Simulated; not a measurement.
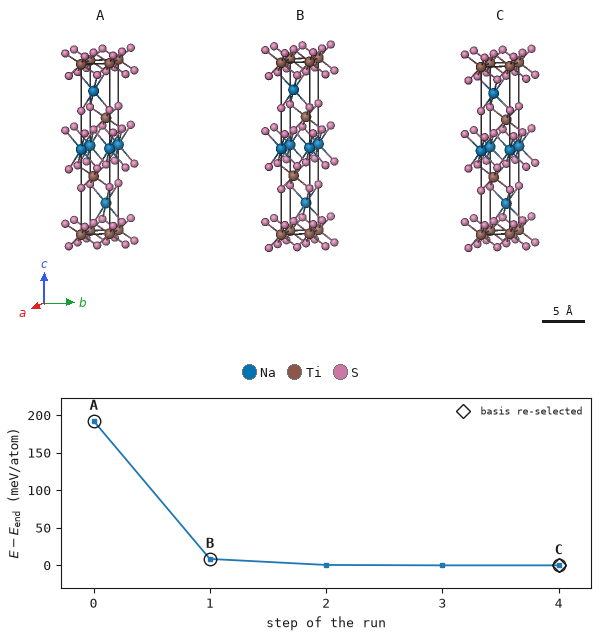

Frames of a relaxation of a crystal of NaTiS$_{2}$ (set up in R-3m), marked on the history of the run. The picture is a ball-and-stick view of the conventional cell (3 times the calculation's cell), seen slightly off an axis. Lengths and directions refer to the drawn axes.

Case: cell and atoms relaxed from 1.0 times the given volume, LAPW in place of PAW files.

These are results of DFT, PBE, all-electron LAPW, scalar-relativistic, not measurements. Set-up: plane-wave cutoff 288.5 eV; k-point mesh 11 × 11 × 11; occupations fermi dirac; smearing width 0.05 eV; no spin polarisation; potentials kind: all_electron, lapw: { basis_error: 0.001; cell and atoms relaxed; force threshold 0.005 eV/Å; at most 80 steps.

Q: What happens along the run?

A: The largest moves relative to the cell, 0.23 Å, are those of S atoms. Ti and Na stay in place. The volume changes by +2.0 %, with a = b 3.469 → 3.533 Å (+1.8 %), c 20.580 → 20.242 Å (−1.6 %). Among the contacts that change: Na–S 2.982 → 2.818 Å, S–Ti 2.346 → 2.490 Å. Among the angles between lasting bonds that change: Na–S–Ti 163.6° → 171.4°, Na–S–Na 71.1° → 77.6°, S–Na–S 108.9° → 102.4°. The space group stays R-3m (No. 166). The energy falls by 193 meV per atom in 3 accepted moves (4 points after the start). Largest force component: 3.3 eV/Å at the start, 0.0002 eV/Å at the end. Pressure: 11.82 GPa at the start and 0.02 GPa at the end. At 1 point the geometry stayed and the basis and grid were re-selected for the new cell (energy shift of less than 0.05 meV per atom at most each time). The run took 5.4 min on 1 thread of Arm Neoverse V1 (shared host), peak memory 1.1 GiB. From step 0 to 1: S atoms move most (0.20 Å), volume +0.9 %, energy −184 meV per atom. From step 1 to 4: S atoms move most (0.03 Å), volume +1.1 %, energy −8.6 meV per atom.
